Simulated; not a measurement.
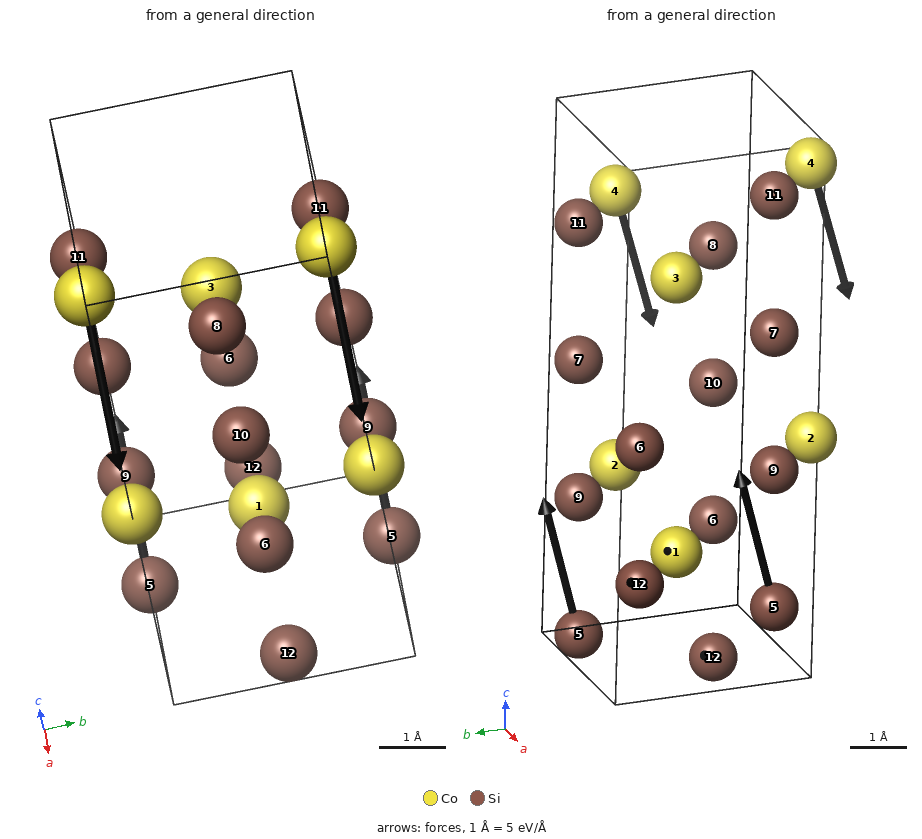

The image is a spheres-only drawing of a crystal, viewed from two general directions. The edges of the simulation cell are marked. The arrows are the computed forces on the atoms.

System: CoSi₂. Results below were computed with DFT PBEsol, scalar-relativistic, plane waves, PAW; the settings were plane waves up to 420 eV, 12×12×5 k-mesh, Gaussian smearing of 0.15 eV, no spin polarisation (a spin-restricted run, not always the ground state).

### Has this structure been optimised to equilibrium?

No. The atoms still feel forces of up to about 12 eV/Å, far above a usual threshold of 0.01 to 0.03 eV/Å.

### Which atom carries the strongest force?

Co4 and Si5, about 12 eV/Å.

The structure comes from a structure as deposited in the Crystallography Open Database. The cell was then strained or its atoms displaced on purpose. It went into a calculation with the program.

Run time: the PBEsol single point behind this (12 atoms in its input) took 2 min on 2 threads of Arm Neoverse V1, with a peak memory of 1.5 GiB. The host was shared, so the time is rough. The program was a development build.
